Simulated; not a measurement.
System: FeBiO₃, space group R-3m (No. 166).

Starting cell:
```
CELL_PARAMETERS angstrom
2.78471 1.60775 2.29756
-2.78471 1.60775 2.29756
0.00000 -3.21551 2.29756
ATOMIC_POSITIONS crystal
Fe 0.50000 0.50000 0.50000
Bi 0.00000 0.00000 0.00000
O 0.00000 0.50000 0.50000
O 0.50000 0.00000 0.50000
O 0.50000 0.50000 0.00000
```

Input of one of the runs behind the figure:
```
crystal:
  lattice:
    - [2.7847129561, 1.6077547748, 2.2975620489]
    - [-2.7847129561, 1.6077547748, 2.2975620489]
    - [0.0, -3.2155095497, 2.2975620489]
  atoms:
    - { symbol: Fe, position: [0.5, 0.5, 0.5], spin: 4.0 }
    - { symbol: Bi, position: [0.0, 0.0, 0.0] }
    - { symbol: O, position: [0.0, 0.5, 0.5] }
    - { symbol: O, position: [0.5, 0.0, 0.5] }
    - { symbol: O, position: [0.5, 0.5, 0.0] }
basis:
  ecutwfc: 420
kpoints:
  mp_grid: { grid: [12, 12, 12] }
hamiltonian:
  xc: pbe
  hubbard: { sites: [{ species: Fe, l: d, u_eff: 5.3 }] }
scf:
  occupations: { method: gaussian, width: 0.1 }
output:
  forces: true
  stress: true
  eigenvalues: true
  populations: true
magnetization:
  spin_polarized: true
relax:
  adjacent_minimum: "off"
  f_tol: 0.01
  max_steps: 60
  cell: { stress_tol: 0.05 }
```

Run as:
```bash
dft run input.yaml --threads 1 --pin off --max-ram 2560MiB --backend cpu --events-out ev --progress --plain --runs-dir out
```

Calculation: several magnetic starts of one crystal ranked with cell and atoms relaxed in each order, signs over the magnetic atoms (u up, d down), a propagation vector with a half doubling the cell with reversed moments; plane-wave DFT of a periodic cell, U on orthogonalised atomic d orbitals. Level: PBE. Hubbard U_eff: Fe 5.3 eV.

| setting | value |
| --- | --- |
| cell charge | 0 e |
| exact exchange fraction | 0 |
| dispersion correction | none |
| potentials | PAW default |
| wave cutoff | 420 eV |
| k mesh | 12x12x12 |
| occupation rule | Gaussian |
| occupation width | 0.1 eV |

The k mesh is that of the cell as given; doubled cells use half as many points along the doubled vectors; key: 1 = non-magnetic; 2 = ferromagnetic; 3 = antiferromagnetic doubled q=(1/2 1/2 1/2).

Describe the result: the energy above the lowest of each magnetic start.

Among these starts the lowest is no. 3; the next, no. 2, is 65 meV/atom higher. In rising order: no. 3 (0), no. 2 (65), no. 1 (403), in meV/atom. The largest site moment, in μB, is 0.000 for no. 1, 3.993 for no. 2 and 3.860 for no. 3. The final order is non-magnetic for no. 1, ferromagnetic for no. 2 and antiferromagnetic for no. 3.

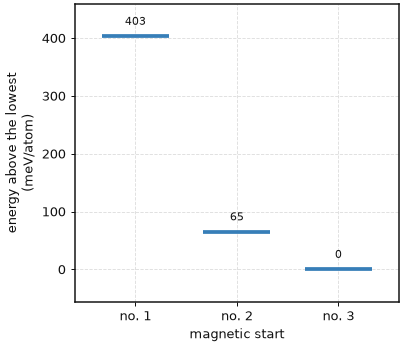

Note: filled bands differ between k-points; the state may not be the lowest.

Time and hardware: 3 timed runs behind this (PBE+U cell relaxation; inputs of 5 to 10 atoms) took 3.4 to 8.4 min of wall time each, on one thread of Arm Neoverse V1. The hosts were shared with other jobs. The program was a development build.
